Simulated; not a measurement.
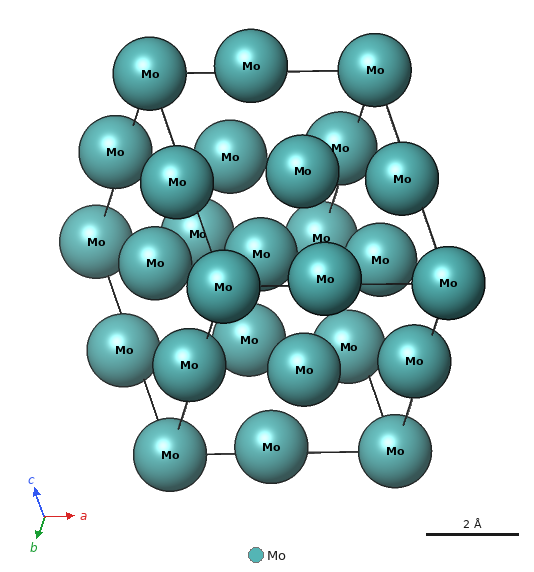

Spheres-only drawing of the structure, looking from a general direction. Thin lines show the unit cell, with boundary atoms drawn in all their periodic places.

Mo, a = 4.91 Å, b = 5.29 Å, c = 5.12 Å, α = 111.55°, β = 108.36°, γ = 105.62°.

The numbers come from DFT PBEsol, scalar-relativistic, plane waves, PAW, using an energy cutoff of 420 eV, a 12×12×12 mesh of k-points, Gaussian smearing of 0.15 eV, no spin polarisation.

### Does it come out as a metal, or with a gap?

No gap: in this calculation bands cross the Fermi level.

### What pressure does the calculation give for this cell?

The computed pressure is 72.2 GPa (compressed: it would expand). The stress isn't hydrostatic: its largest component is 82.8 GPa in size.

The structure was taken from a structure as deposited in the Crystallography Open Database. The cell was then strained or its atoms displaced on purpose. The program was used for an electronic-structure calculation on it.

At this level of theory the run's own cell isn't at rest (compressed, at 72 GPa and forces up to 8.8 eV/Å), so its distances can differ from those at equilibrium, the more so the softer the solid.

Timing: the PBEsol single point behind this (8 atoms in its input) took 1.8 min of wall time on 2 threads of Intel Xeon 6975P-C (Granite Rapids), with a peak memory of 3.8 GiB. Launch command: `dft run input.yaml --threads 2 --pin off --max-ram 5120MiB --backend cpu --events-out ev --progress --plain --runs-dir out`. The host was shared, so the time is rough. The program was a development build.
